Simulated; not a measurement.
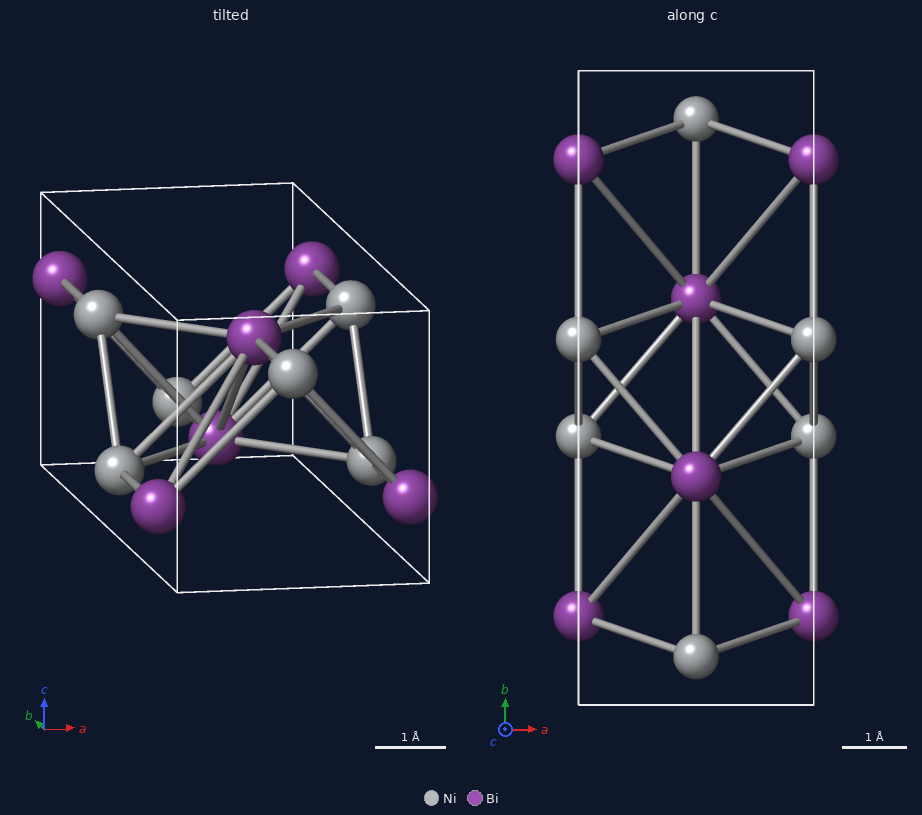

This ball-and-stick model is shown slightly off an axis and along the c axis. The conventional unit cell is outlined; an atom on or near a face, edge or corner is repeated at each equivalent position. Cell: a = 3.69 Å, b = 9.95 Å, c = 3.98 Å, α = 90.00°, β = 90.00°, γ = 90.00°.

It goes back to a measured structure from the Crystallography Open Database. Earlier steps of the study, as a rule a relaxation of our own, may have changed the cell and positions, so they can lie some per cent off the listed ones. A calculation with the program used it as input.

Q: In words:

A: The structure is one of NiBi. The atoms follow space group Cmcm (No. 63); the Bravais lattice is base-centred orthorhombic. In the cell are 4 Ni, 4 Bi, which makes 4 formula units. Numbers of contacts at bonding distance: Ni 9 and Bi 13.

The calculation used DFT PBEsol, scalar-relativistic, plane waves, PAW, with E_cut = 420 eV, k-points about 0.16 Å⁻¹ apart, Gaussian smearing of 0.1 eV, no spin polarisation (a spin-restricted run, not always the ground state).

Q: Predict the gap.

A: No gap: in this calculation bands cross the Fermi level.

Q: What net charge does each kind of atom have (Bader)?

A: Ni -0.25 e; Bi +0.25 e.

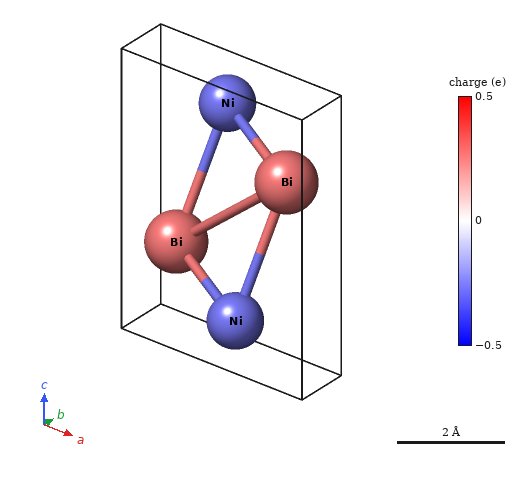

The atoms coloured by those charges. The run's cell of 4 atoms is drawn in a reduced setting, so axes and origin can differ from the first picture.

Q: Is this the optimised geometry for these settings?

A: Yes. All forces vanish to within 0.01 eV/Å. The pressure is 0.0 GPa, close to zero.

Cost: the PBEsol single point behind this (4 atoms in its input) took 2.8 min (wall time) on one thread of Arm Neoverse V1, with a peak memory of 1.4 GiB. Command: `dft run input.yaml --threads 1 --pin off --max-ram 2560MiB --backend cpu --events-out ev --progress --plain --runs-dir out`. The host was shared with other jobs. The program was a development build.
